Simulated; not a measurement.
Here is a crystal structure:

```
Si O
1.0
     5.02439    0.00000    0.00000
     0.00000    5.02439    0.00000
     0.00000    0.00000    7.01125
Si O
4 8
Direct
  0.79705 0.79705 0.50000
  0.70295 0.29705 0.25000
  0.20295 0.20295 0.00000
  0.29705 0.70295 0.75000
  0.25964 0.40138 0.82384
  0.09862 0.75964 0.57384
  0.74036 0.59862 0.32384
  0.90138 0.24036 0.07384
  0.75964 0.09862 0.42616
  0.59862 0.74036 0.67616
  0.24036 0.90138 0.92616
  0.40138 0.25964 0.17616
```

What crystal do these data define?

Answer. The structure is one of SiO₂. It belongs to space group P4_32_12 (No. 96) and has a primitive tetragonal lattice. Atoms per cell: 12 (4 Si, 8 O). Si is linked to four O in a tetrahedral arrangement at 1.61 Å. O sits among two Si in a bent arrangement at 1.61 Å. The bonds build a three-dimensional framework.

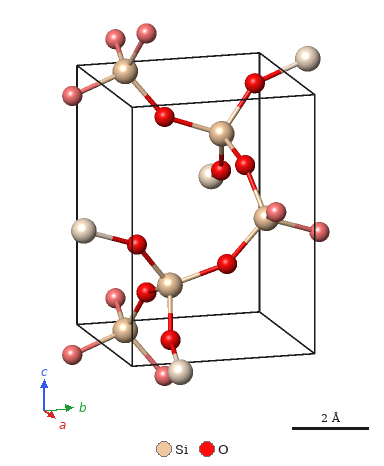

A ball-and-stick picture of a crystal structure, seen slightly off an axis. The parallelepiped is the conventional unit cell. Atoms just outside the outline that bond to atoms inside are added, in fainter colours.

Starting structure: a structure based on an entry of the Crystallography Open Database. It was relaxed at fixed volume with the program, DFT r2SCAN, scalar-relativistic, plane waves, PAW.

Cost: the r2SCAN fixed-volume relaxation behind this (12 atoms in its input) needed 75 s on 2 threads of Intel Xeon at 2.6 GHz (Ice Lake), with a peak memory of 0.83 GiB. Launch command: `dft run input.yaml --threads 2 --pin off --max-ram 5120MiB --backend cpu --events-out ev --progress --plain --runs-dir out`. The host was shared, so the time is rough. The program was a development build.
